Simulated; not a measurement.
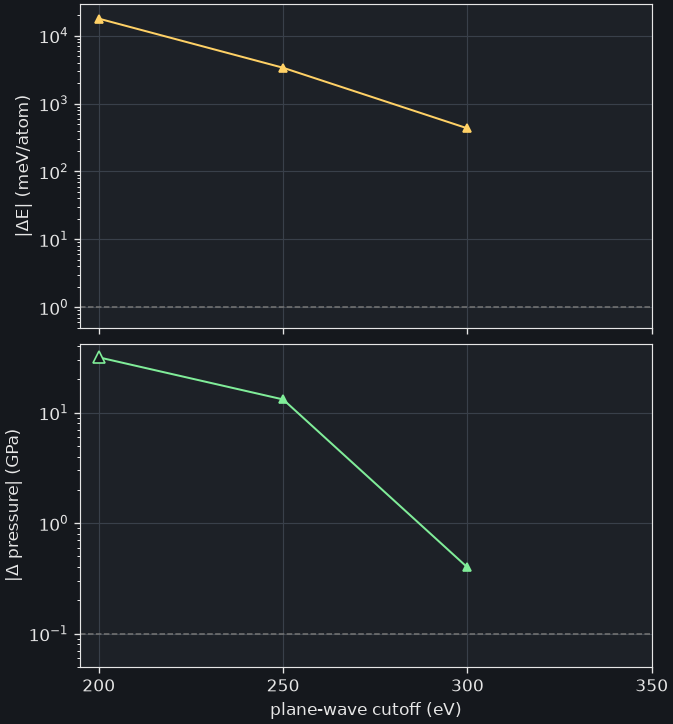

Convergence test: the plane-wave cutoff (density cutoff scaled with it) is varied and all else is held.
- system: TiCo$_{3}$ (P1, 4 atoms in the cell)
- method: DFT PBEsol, scalar-relativistic, plane waves, PAW; 8×8×8 k-mesh, Gaussian smearing of 0.1 eV, collinear spins
ΔE is the free energy less its value at the largest setting, 350 eV.
Dashed lines or grey bands mark the tolerance: 1 meV/atom and 0.1 GPa.
On logarithmic panels, open markers lie below the reference value and filled ones above.
The pressure holds the program's Pulay correction for the finite basis; without it, low cutoffs would be much further off.
The atoms sit off their equilibrium sites.

### What is enough for the free energy to 1 meV/atom?

The free energy at the last setting but one, 300 eV, is still more than 1 meV/atom from the largest setting's value, so the scan doesn't show it converged. It is off by 18000 meV/atom at 200 eV, 3400 meV/atom at 250 eV and 430 meV/atom at 300 eV (always above it). The smaller bases give higher energies, which fall towards the limit as the basis grows.

### How does the pressure behave (tolerance 0.1 GPa)?

The pressure at the last setting but one, 300 eV, is still more than 0.1 GPa from the largest setting's value, so the scan doesn't show it converged. It is off by 32 GPa at 200 eV, 13 GPa at 250 eV and 0.4 GPa at 300 eV.

Cost: 4 timed runs behind this (PBEsol single point; inputs of 4 atoms) took 2.1 to 2.8 min of wall time each, on one thread of Intel Xeon Platinum 8259CL (Skylake/Cascade Lake). Launch command: `dft run input.yaml --threads 1 --pin off --max-ram 2560MiB --backend cpu --events-out ev --progress --plain --runs-dir out`. The hosts were shared with other jobs. The program was a development build.
